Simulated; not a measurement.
YGa15O24 (cell with a defect)

Input file:

```
crystal:
  lattice:
    - [-4.8290928131, -1.5416333309, -5.7151521872]
    - [-6.2270641294, 4.6248999927, -0.0062291728]
    - [1.3979713164, 6.1665333236, -5.7089230144]
  atoms:
    - { symbol: "Y", position: [0.6509655917, 0.6660406981, 0.6632108743] }
    - { symbol: Ga, position: [0.9009655917, 0.4160406981, 0.4132108743] }
    - { symbol: Ga, position: [0.1509655917, 0.1660406981, 0.1632108743] }
    - { symbol: Ga, position: [0.4009655917, 0.9160406981, 0.9132108743] }
    - { symbol: Ga, position: [0.5990344083, 0.0839593019, 0.0867891257] }
    - { symbol: Ga, position: [0.8490344083, 0.8339593019, 0.8367891257] }
    - { symbol: Ga, position: [0.0990344083, 0.5839593019, 0.5867891257] }
    - { symbol: Ga, position: [0.3490344083, 0.3339593019, 0.3367891257] }
    - { symbol: Ga, position: [0.4648084135, 0.7150436827, 0.3299193413] }
    - { symbol: Ga, position: [0.7148084135, 0.4650436827, 0.0799193413] }
    - { symbol: Ga, position: [0.9648084135, 0.2150436827, 0.8299193413] }
    - { symbol: Ga, position: [0.2148084135, 0.9650436827, 0.5799193413] }
    - { symbol: Ga, position: [0.7851915865, 0.0349563173, 0.4200806587] }
    - { symbol: Ga, position: [0.0351915865, 0.7849563173, 0.1700806587] }
    - { symbol: Ga, position: [0.2851915865, 0.5349563173, 0.9200806587] }
    - { symbol: Ga, position: [0.5351915865, 0.2849563173, 0.6700806587] }
    - { symbol: O, position: [0.5003632182, 0.4916869247, 0.756325611] }
    - { symbol: O, position: [0.7503632182, 0.2416869247, 0.506325611] }
    - { symbol: O, position: [0.0003632182, 0.9916869247, 0.256325611] }
    - { symbol: O, position: [0.2503632182, 0.7416869247, 0.006325611] }
    - { symbol: O, position: [0.7496367818, 0.2583130753, 0.993674389] }
    - { symbol: O, position: [0.9996367818, 0.0083130753, 0.743674389] }
    - { symbol: O, position: [0.2496367818, 0.7583130753, 0.493674389] }
    - { symbol: O, position: [0.4996367818, 0.5083130753, 0.243674389] }
    - { symbol: O, position: [0.412440261, 0.9349517818, 0.1518962289] }
    - { symbol: O, position: [0.662440261, 0.6849517818, 0.9018962289] }
    - { symbol: O, position: [0.912440261, 0.4349517818, 0.6518962289] }
    - { symbol: O, position: [0.162440261, 0.1849517818, 0.4018962289] }
    - { symbol: O, position: [0.837559739, 0.8150482182, 0.5981037711] }
    - { symbol: O, position: [0.087559739, 0.5650482182, 0.3481037711] }
    - { symbol: O, position: [0.337559739, 0.3150482182, 0.0981037711] }
    - { symbol: O, position: [0.587559739, 0.0650482182, 0.8481037711] }
    - { symbol: O, position: [0.0727681825, 0.6002148098, 0.8180309383] }
    - { symbol: O, position: [0.3227681825, 0.3502148098, 0.5680309383] }
    - { symbol: O, position: [0.5727681825, 0.1002148098, 0.3180309383] }
    - { symbol: O, position: [0.8227681825, 0.8502148098, 0.0680309383] }
    - { symbol: O, position: [0.1772318175, 0.1497851902, 0.9319690617] }
    - { symbol: O, position: [0.4272318175, 0.8997851902, 0.6819690617] }
    - { symbol: O, position: [0.6772318175, 0.6497851902, 0.4319690617] }
    - { symbol: O, position: [0.9272318175, 0.3997851902, 0.1819690617] }
  host:
    lattice:
      - [6.2270641294, -1.5416333309, 0.0062291728]
      - [6.2270641294, 1.5416333309, 0.0062291728]
      - [-1.3979713164, 0.0, 5.7089230144]
    atoms:
      - { symbol: Ga, position: [0.3414968551, 0.3414968551, 0.685823534] }
      - { symbol: Ga, position: [0.6585031449, 0.6585031449, 0.314176466] }
      - { symbol: Ga, position: [0.9100739519, 0.9100739519, 0.2052722452] }
      - { symbol: Ga, position: [0.0899260481, 0.0899260481, 0.7947277548] }
      - { symbol: O, position: [0.5039749286, 0.5039749286, 0.7433111707] }
      - { symbol: O, position: [0.4960250714, 0.4960250714, 0.2566888293] }
      - { symbol: O, position: [0.8263039786, 0.8263039786, 0.4356635101] }
      - { symbol: O, position: [0.1736960214, 0.1736960214, 0.5643364899] }
      - { symbol: O, position: [0.1635085038, 0.1635085038, 0.1092008792] }
      - { symbol: O, position: [0.8364914962, 0.8364914962, 0.8907991208] }
basis:
  ecutwfc: 420
  xc_grid: 2
kpoints:
  mp_grid: { grid: [2, 2, 2], shift: [0.5, 0.5, 0.5] }
hamiltonian:
  xc: pbe
scf:
  occupations: { method: gaussian, width: 0.02 }
output:
  forces: true
  stress: false
  eigenvalues: true
  charged_corrections: { defect_position: [0.65096559, 0.6660407, 0.66321087] }
  write_density: true
  write_potential: true
  elf: true
  volumetric_format: npy
relax:
  adjacent_minimum: "off"
  f_tol: 0.03
  max_steps: 40
```

Command:

```sh
dft run input.yaml --threads 8 --pin off --max-ram 16384MiB --backend cpu --events-out ev --progress --plain --runs-dir out
```

The fields are those of the relaxed geometry.

These are results of an electronic-structure code, DFT PBE, scalar-relativistic, plane waves, PAW, not measurements.

In a PAW calculation such maps are meaningful between the atoms, not at the nuclei.

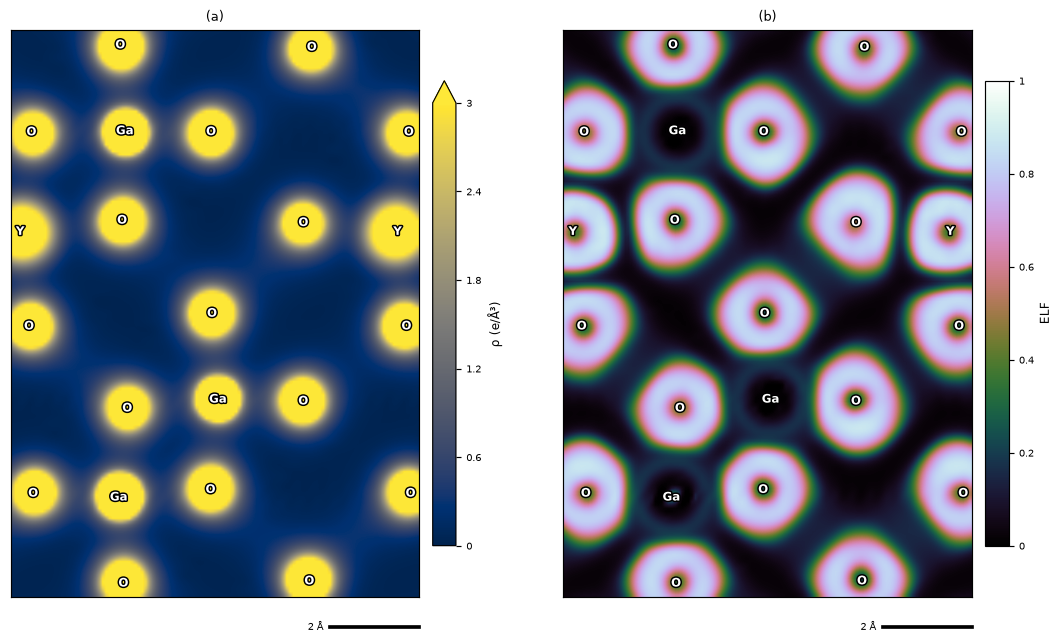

Figure 1. (a) valence charge density (pseudo); (b) electron localisation function on the (11̄0) plane of the calculation cell.

What does the map show?

Atoms in the plane: Y, Ga and O. Y–O (2.15 Å): the density is about 0.58 e/Å³ at the midpoint; the ELF peaks at about 0.85 in the valence shell of O, 0.6 Å from its nucleus, and drops to about 0.15 between the two atoms; a closed-shell, largely ionic contact. Ga–O (1.95 Å): the density is about 0.65 e/Å³ at the midpoint; the ELF peaks at about 0.85 in the valence shell of O, 0.6 Å from its nucleus, and is about 0.30 at the midpoint. Ga–O (2.03 Å): ρ is about 0.56 e/Å³ halfway; the ELF peaks at about 0.85 in the valence shell of O, 0.6 Å from its nucleus, and is about 0.30 at the midpoint. Ga–O (2.08 Å): ρ at the midpoint is about 0.51 e/Å³; the ELF peaks at about 0.85 in the valence shell of O, 0.6 Å from its nucleus, and is about 0.30 at the midpoint; no localised pair shows between them. Between the atoms the lowest density in this plane is 0.02 e/Å³. The ELF also peaks beside O, away from the bonds: lone-pair regions. The features right at Y lie inside the PAW spheres, where the map follows smoothed inner orbitals and isn't to be read closely.

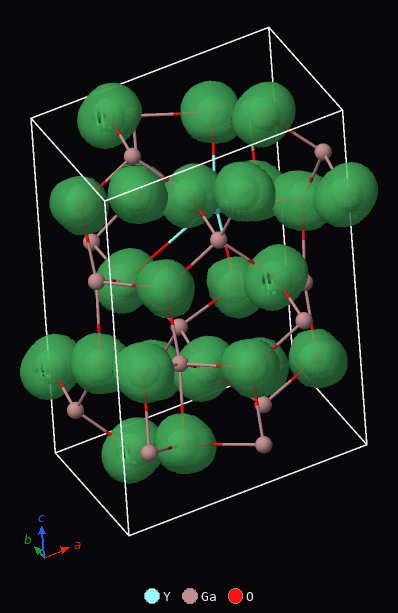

Figure 2. Isosurface of the electron localisation function at 0.75 (green), seen slightly off an axis. Core shells and regions of very low density are left out. Sticks mark near contacts.

Describe the localisation domains.

The surface consists of 24 regions wrapped around O (the valence shell of each), counted in one cell of 40 atoms. Any copies at cell faces, edges or corners count once.


Ga–O (1.83 Å): the ELF peaks at about 0.80 in the valence shell of O, 0.6 Å from its nucleus, and is about 0.40 at the midpoint.

Does the calculation make it a metal, or give it a gap?

It is gapped, with a Kohn–Sham gap of 3.2 eV on the k-point mesh, an upper bound to the gap of this method.

Cost: the PBE relaxation behind this (40 atoms in its input) took 79 s of wall time on 8 threads of Arm Neoverse V1, with a peak memory of 2.1 GiB. The machine was shared with other jobs. The program was a development build.
